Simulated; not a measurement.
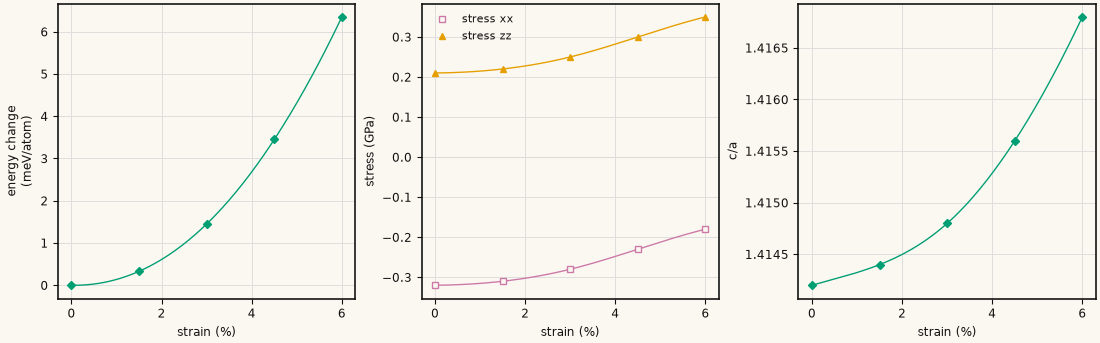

How it was computed, with an electronic-structure code: energy, stress and cell of a relaxed crystal along a series of strains, atoms and what the cell freedom names relaxed within the symmetry; stress is positive in compression; plane waves with PAW datasets, Γ-centred k mesh; energies extrapolated to zero smearing. Level: PBE, no spin polarisation.

- wave cutoff: 420 eV
- k mesh: 8×8×6
- occupations: Gaussian
- smearing width: 0.1 eV
- strain kind: shear ca
- cell freedom: cell held, c moved along a by strain times its height

Cell as given: a = 4.634 Å, b = 4.634 Å, c = 6.553 Å, α = 90.00°, β = 90.00°, γ = 90.00°; 6 atoms.

Energy change, stress xx, c/a and stress zz against strain for Sn₂Pt, space group Fm-3m (No. 225).

The stress yy equals the stress xx.

The energy change rises from 0.00 meV/atom at strain 0.0 % to 6.35 meV/atom at 6.0 %. The stress xx rises from −0.32 GPa at strain 0.0 % to −0.18 GPa at 6.0 %. The c/a rises from 1.4142 at strain 0.0 % to 1.4168 at 6.0 %. The stress zz rises from 0.21 GPa at strain 0.0 % to 0.35 GPa at 6.0 %. The solid is metallic at every point.

Caveats: given cell holds a small stress on this mesh.

Wall time of the runs with 6 atoms in the input: PBE single point, 19 s; PBE relaxation (4 runs), 2.1 min each. They ran on one thread (processor not recorded). Each time covers all that its run computed. The program was a development build.
